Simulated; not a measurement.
**AlP: a changed input and its effect**

System: AlP (8 atoms in the cell).
Method of run A: DFT PBE, scalar-relativistic, plane waves, PAW, no spin polarisation.

The structure derives from a Materials Project entry. Text and figures count atoms from 1; the logs count them from 0 in places.

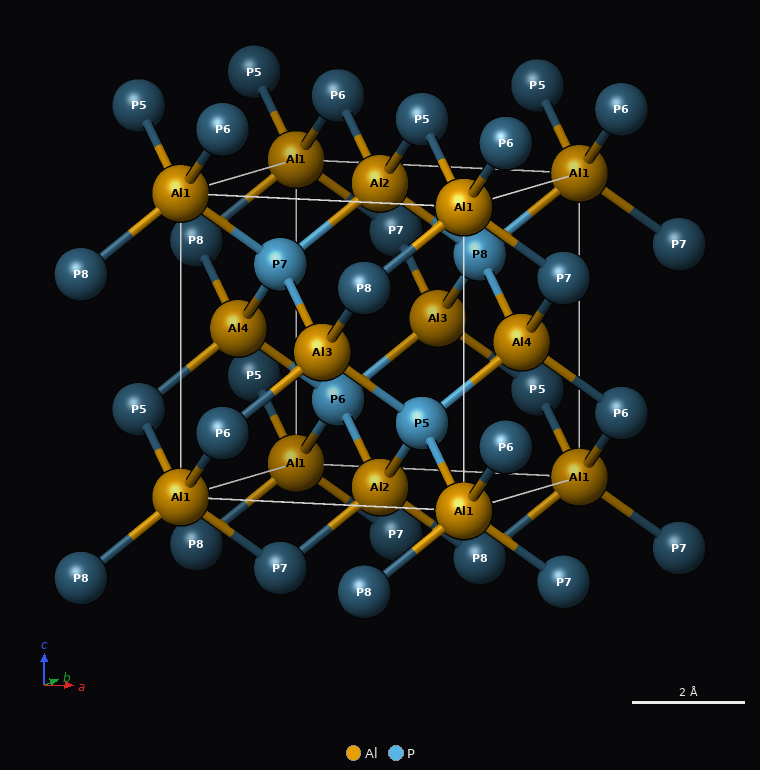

**Figure 1.** The input geometry (ball-and-stick view of the cell of the calculation, set on other vectors, seen slightly off an axis; neighbours outside the cell are drawn fainter; atoms are numbered from 1 in the order of the input). Near neighbours in the crystal (not all of them lie inside the picture): Al has 4 P at 2.38 Å; P has 4 Al at 2.38 Å.

Input, run A:
```yaml
crystal:
  lattice:
    - [0.0, -5.5073398843, 0.0]
    - [0.0, 0.0, -5.5073398843]
    - [5.5073398843, 0.0, 0.0]
  atoms:
    - { symbol: Al, position: [0.0, 0.0, 0.0] }
    - { symbol: Al, position: [0.5, 0.0, 0.5] }
    - { symbol: Al, position: [0.0, 0.5, 0.5] }
    - { symbol: Al, position: [0.5, 0.5, 0.0] }
    - { symbol: P, position: [0.75, 0.75, 0.75] }
    - { symbol: P, position: [0.25, 0.75, 0.25] }
    - { symbol: P, position: [0.75, 0.25, 0.25] }
    - { symbol: P, position: [0.25, 0.25, 0.75] }
basis:
  ecutwfc: 420
  xc_grid: 2
kpoints:
  mp_grid: { grid: [3, 3, 3], shift: [0.0, 0.0, 0.0] }
hamiltonian:
  xc: pbe
scf:
  occupations: { method: gaussian, width: 0.01 }
output:
  forces: true
  stress: true
  eigenvalues: true
```

Command:
```bash
dft run input.yaml --threads 4 --pin off --max-ram 8192MiB --backend cpu --events-out ev --progress --plain --runs-dir out
```

Hardware: 4 threads of Arm Neoverse V2, 24 GiB of memory available, shared host.

Output, shortened to warnings, some set-up lines, iterations and results (run A):
```
Basis set: ecut = 420 eV, 3239 PW (Γ), exchange–correlation on 80×80×80 points (8 copies of the dense FFT grid, shifted against one another)
Symmetry: 96 space group operations
k-points: 4 of 27 (time reversal used)
Initial density: superposition of atomic densities (neutral atoms: chi_scale 0, normalization atom), corrected by the library's trained network
[...]
SCF iter   1: F=—  HF=-5177.739691 eV  |F-HF|=—  |Δ(HF+E_count)|=         —  Δρ=1.18e-3  dr2=4.06e-3  ethr=1.77e-3  ⟨swp⟩=11.2  Hψ=658  notcnv=0
SCF iter   2: F=—  HF=-5177.739113 eV  |F-HF|=—  |Δ(HF+E_count)|=   5.78e-4  Δρ=5.38e-4  dr2=7.19e-4  ethr=1.27e-5  ⟨swp⟩=2.8  Hψ=210  notcnv=0  defer=12
SCF iter   3: F=—  HF=-5177.739240 eV  |F-HF|=—  |Δ(HF+E_count)|=   1.27e-4  Δρ=1.63e-4  dr2=6.03e-5  ethr=2.25e-6  ⟨swp⟩=2.5  Hψ=148  notcnv=0  defer=8
SCF iter   4: F=—  HF=-5177.739318 eV  |F-HF|=—  |Δ(HF+E_count)|=   7.84e-5  Δρ=3.07e-5  dr2=2.29e-6  ethr=1.88e-7  ⟨swp⟩=3.0  Hψ=157  notcnv=0  defer=8
SCF iter   5: F=-5177.739322 eV  HF=-5177.739322 eV  |F-HF|=5.91e-8  |Δ(HF+E_count)|=   3.58e-6  Δρ=5.62e-6  dr2=4.58e-8  ethr=7.17e-9  ⟨swp⟩=2.0  Hψ=148  notcnv=0  defer=8
SCF iter   6: F=-5177.739322 eV  HF=-5177.739322 eV  |F-HF|=1.31e-9  |Δ(HF+E_count)|=   7.07e-8  Δρ=9.56e-7  dr2=1.56e-9  ethr=1.43e-10  ⟨swp⟩=7.2  Hψ=475  notcnv=0
SCF 1 converged in 6 iterations: F = -5177.739322 eV  dr2 = 1.56e-9
SCF converged after 6 iterations
Free energy (F): -5177.739322 eV
Harris-Foulkes:  -5177.739322 eV  (|F-HF|=1.31e-9)
Internal energy: -5177.739322 eV  (E = F + TS)
E sigma→0 (E₀):  -5177.739322 eV
Fermi energy:    5.617675 eV
--- Per-component energies (eV) ---
  E_band       = 13.595124
  E_kinetic    = 372.671166
  E_local      = -336.687768  (includes V_loc(G=0)·N_el)
  E_nonlocal   = 177.690309
  E_hartree    = 101.991587
  E_xc         = -405.087853
  E_vxc        = -358.855819  (∫ρ·V_xc dr)
  E_paw        = -4147.346691  (= ΣΔE_a)
  E_vpaw       = -45.206341  (= ΣTr[D̂ρ^β])
  E_aug_tail   = 0.000004  (compensation charges beyond the density's cutoff)
  E_ewald      = -940.970077
  E_smearing   = -0.000000  (= −TS)
  E_closure    = -0.000000  (closes the sum)
  Σ components = -5177.739322   (vs F -5177.739322, Δ=0.00e0)
--- Forces (eV/Å), atoms counted from 1 ---
  atom   1  Al     0.00000000     0.00000000    -0.00000000
  atom   2  Al     0.00000000     0.00000000     0.00000000
  atom   3  Al     0.00000000     0.00000000    -0.00000000
  atom   4  Al     0.00000000     0.00000000     0.00000000
  atom   5  P     -0.00000000    -0.00000000    -0.00000000
  atom   6  P     -0.00000000    -0.00000000     0.00000000
  atom   7  P     -0.00000000    -0.00000000    -0.00000000
  atom   8  P     -0.00000000    -0.00000000    -0.00000000
  max |Σ_I F_I| component: 1.34e-16 eV/Å
--- Stress (GPa, compression-positive) ---
        0.048284       0.000000       0.000000
        0.000000       0.048284      -0.000000
        0.000000      -0.000000       0.048284
  P = ⅓ Tr σ = 0.0483 GPa (0.483 kbar)
```

The input of run B differs as follows (lines with − go, lines with + come):
```diff
+  dispersion: d4
+  initial_density: { chi_scale: 0.0 }
```

How does run B compare with run A?

The total energies belong to different models, so their difference says nothing on which is more stable or more accurate. The pressure goes from 0.05 to −2.50 GPa. The dispersion correction adds attraction between all atoms, which pulls the cell inwards and lowers the pressure. The SCF takes 7 iterations against 6. The two runs start from different initial densities, which also moves the count.

Output, shortened to warnings, some set-up lines, iterations and results (run B):
```
Basis set: ecut = 420 eV, 3239 PW (Γ), exchange–correlation on 80×80×80 points (8 copies of the dense FFT grid, shifted against one another)
Symmetry: 96 space group operations
k-points: 4 of 27 (time reversal used)
Initial density: superposition of atomic densities (chi_scale 0, normalization cell)
[...]
SCF iter   1: F=—  HF=-5181.644597 eV  |F-HF|=—  |Δ(HF+E_count)|=         —  Δρ=4.66e-2  dr2=5.10e0  ethr=3.10e-3  ⟨swp⟩=10.0  Hψ=653  notcnv=0
SCF iter   2: F=—  HF=-5180.497566 eV  |F-HF|=—  |Δ(HF+E_count)|=    1.15e0  Δρ=2.43e-2  dr2=1.14e0  ethr=3.10e-3  ⟨swp⟩=2.8  Hψ=215  notcnv=0  defer=12
SCF iter   3: F=—  HF=-5180.265810 eV  |F-HF|=—  |Δ(HF+E_count)|=   2.32e-1  Δρ=4.54e-3  dr2=3.74e-2  ethr=3.10e-3  ⟨swp⟩=3.0  Hψ=157  notcnv=0  defer=12
SCF iter   4: F=—  HF=-5180.274778 eV  |F-HF|=—  |Δ(HF+E_count)|=   8.97e-3  Δρ=7.55e-4  dr2=1.26e-3  ethr=1.17e-4  ⟨swp⟩=3.8  Hψ=175  notcnv=0  defer=8
SCF iter   5: F=—  HF=-5180.276777 eV  |F-HF|=—  |Δ(HF+E_count)|=   2.00e-3  Δρ=1.51e-4  dr2=4.01e-5  ethr=3.93e-6  ⟨swp⟩=3.0  Hψ=180  notcnv=0  defer=8
SCF iter   6: F=—  HF=-5180.276839 eV  |F-HF|=—  |Δ(HF+E_count)|=   6.21e-5  Δρ=2.17e-5  dr2=1.05e-6  ethr=1.25e-7  ⟨swp⟩=2.0  Hψ=156  notcnv=0  defer=8
SCF iter   7: F=-5180.276839 eV  HF=-5180.276839 eV  |F-HF|=4.45e-8  |Δ(HF+E_count)|=   2.84e-7  Δρ=3.15e-6  dr2=2.43e-8  ethr=3.13e-10  ⟨swp⟩=12.2  Hψ=535  notcnv=0
SCF 1 converged in 7 iterations: F = -5180.276839 eV  dr2 = 2.43e-8
SCF converged after 7 iterations
Free energy (F): -5180.276839 eV
Harris-Foulkes:  -5180.276839 eV  (|F-HF|=4.45e-8)
Internal energy: -5180.276839 eV  (E = F + TS)
E sigma→0 (E₀):  -5180.276839 eV
Fermi energy:    5.617637 eV
--- Per-component energies (eV) ---
  E_band       = 13.594859
  E_kinetic    = 372.671569
  E_local      = -336.688660  (includes V_loc(G=0)·N_el)
  E_nonlocal   = 177.690564
  E_hartree    = 101.992008
  E_xc         = -405.088009
  E_vxc        = -358.856009  (∫ρ·V_xc dr)
  E_paw        = -4147.346720  (= ΣΔE_a)
  E_vpaw       = -45.206459  (= ΣTr[D̂ρ^β])
  E_aug_tail   = 0.000004  (compensation charges beyond the density's cutoff)
  E_ewald      = -940.970077
  E_disp       = -2.537517  (pairwise vdW)
  E_smearing   = -0.000000  (= −TS)
  E_closure    = -0.000000  (closes the sum)
  Σ components = -5180.276839   (vs F -5180.276839, Δ=0.00e0)
--- Forces (eV/Å), atoms counted from 1 ---
  atom   1  Al     0.00000000     0.00000000     0.00000000
  atom   2  Al     0.00000000     0.00000000     0.00000000
  atom   3  Al     0.00000000     0.00000000    -0.00000000
  atom   4  Al     0.00000000     0.00000000    -0.00000000
  atom   5  P     -0.00000000     0.00000000    -0.00000000
  atom   6  P     -0.00000000    -0.00000000    -0.00000000
  atom   7  P     -0.00000000    -0.00000000    -0.00000000
  atom   8  P     -0.00000000    -0.00000000    -0.00000000
  max |Σ_I F_I| component: 3.08e-16 eV/Å
--- Stress (GPa, compression-positive) ---
       -2.502042      -0.000000      -0.000000
       -0.000000      -2.502042      -0.000000
        0.000000      -0.000000      -2.502042
  P = ⅓ Tr σ = -2.5020 GPa (-25.020 kbar)
```

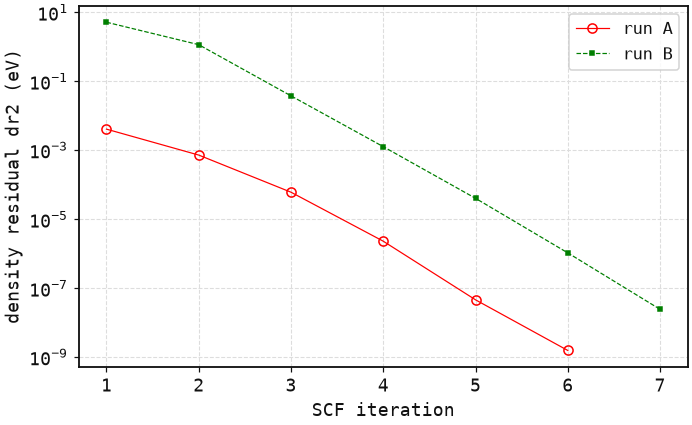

**Figure 2.** Convergence of the two runs: density residual dr2 against the SCF iteration. Run A takes 6 iterations in all, and run B takes 7.

The two runs side by side:

| quantity | run A | run B |
| --- | --- | --- |
| outcome | converged | converged |
| free energy per atom (eV) | −647.2174 | −647.5346 |
| gap on the mesh (eV) | 1.63 | 1.63 |
| pressure (GPa) | 0.05 | −2.50 |
| largest force (eV/Å) | 0.000 | 0.000 |
| SCF iterations | 6 | 7 |
| irreducible k-points | 4 | 4 |
| plane waves at Γ | 3239 | 3239 |
| wall time (shared host) | 0.57 s | 0.64 s |
